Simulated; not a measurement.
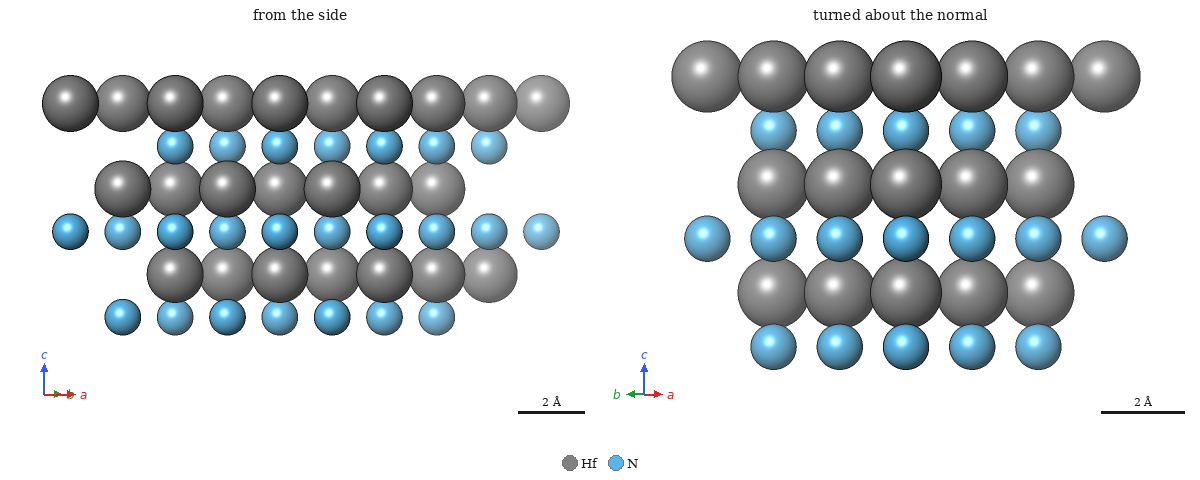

A spheres-only picture of a periodic slab, seen from the side and turned about the normal. The surface normal points up in side views; the vacuum is left out. 3×3 cells are drawn in the plane, with atoms at the edges repeated.

The cell holds 3 Hf, 3 N.

> Which species face the vacuum on either side?

The top face ends in Hf, the bottom face in N. The faces differ, so the slab can carry a dipole.

> Give the thickness from the bottom atom to the top atom.

About 7 Å from the lowest to the highest atom.

> State the number of planes and their content from above.

Six planes: Hf / N / Hf / N / Hf / N.

Starting structure: a structure as deposited in the Crystallography Open Database. The crystal was then opened or pressed together across a cut. It went into a calculation with the program.

At this level of theory the run's own cell isn't at rest (forces up to 6.6 eV/Å), so its distances can differ from those at equilibrium, the more so the softer the solid.

Cost: the PBE single point behind this (6 atoms in its input) took 2.8 min of wall time on 2 threads of Intel Xeon Platinum 8488C (Sapphire Rapids), with a peak memory of 1.7 GiB. The host was shared, and the program was a development build.
